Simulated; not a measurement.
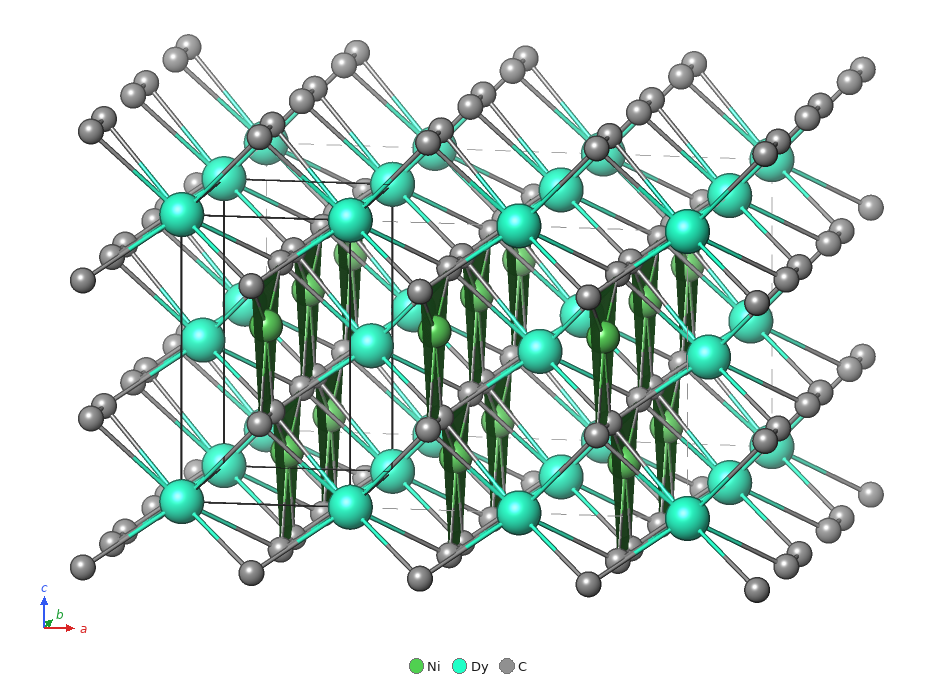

Shown here is a polyhedral view of the crystal, taken slightly off an axis. The drawn cell (a repeat of the simulation cell) (solid box) is repeated to 3×2×1 cells. Some neighbours outside the box are added.

Connected in the drawing: C–C up to 1.76 Å, C–Dy up to 3.31 Å, C–Ni up to 2.38 Å (cut-off distances).

The composition is DyNiC₂.

### What are the neighbours of Ni?

Four C.

### Describe the coordination of Dy.

Each Dy has eight C.

### What is the topology of the bonding, in broad terms?

The bonds build a three-dimensional framework.

It goes back to a structure as deposited in the Crystallography Open Database. The cell was then strained or its atoms displaced on purpose. It was set up as input for a calculation with the program.

Time and hardware: the run behind this (4 atoms in its input) lasted 2.6 s of wall time on one thread (processor not recorded). The program was a development build.
